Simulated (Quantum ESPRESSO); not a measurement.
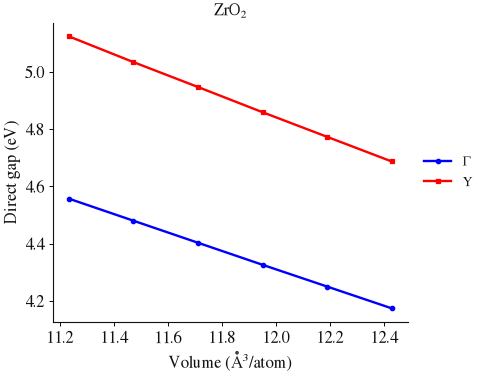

Direct gap at each named k point. In reduced coordinates of the cell that was run, Y is (0, 0, 0.5).

System: ZrO2, space group Pnma (No. 62), 12 atoms in the cell. The cell is scaled at fixed shape and fractional positions. At 11.95 Å³/atom, a = 7.67 Å, b = 3.45 Å, c = 5.43 Å, α = 90.00°, β = 90.00°, γ = 90.00°. Method: LDA, GBRV 1.5 LDA, no spin polarisation, no spin-orbit coupling, 3×7×4 k mesh, 612 eV cutoff, Fermi-Dirac smearing of 0.05 eV (Quantum ESPRESSO 7.5).

**How does each gap move from 11.23 Å³/atom to 12.43 Å³/atom?**

Γ falls by 0.39 eV and Y falls by 0.43 eV.

**What are the deformation potentials dE/d ln V?**

Straight lines against ln V have slopes of −3.8 eV at Γ and −4.3 eV at Y.

The values:
```csv
volume,Γ (eV),Y (eV),pressure (GPa)
11.23 Å³/atom,4.56,5.12,7.0
11.47 Å³/atom,4.48,5.03,1.4
11.71 Å³/atom,4.40,4.95,−3.6
11.95 Å³/atom,4.33,4.86,−8.0
12.19 Å³/atom,4.25,4.77,−12.1
12.43 Å³/atom,4.17,4.69,−15.7
```

The smallest gap over all k points computed is 4.29, 4.21, 4.14, 4.07, 4.00 and 3.93 eV in turn; it lies up to 0.27 eV under the lowest value plotted. LDA, GGA and most meta-GGA functionals understate gaps. The usual form of ZrO2 is monoclinic. A mesh with an odd division misses points of the zone boundary, where a smaller gap can lie.

Run times: 6 timed runs behind this (LDA single point; inputs of 12 atoms) took 79 to 91 s of wall time each (median 83 s), on 2 MPI ranks of Arm Neoverse V2. Launch command: `OMP_NUM_THREADS=1 mpirun -n 2 pw.x -nk 2 -in pw.in > pw.out`. The hosts were shared with other jobs, which can slow a run.
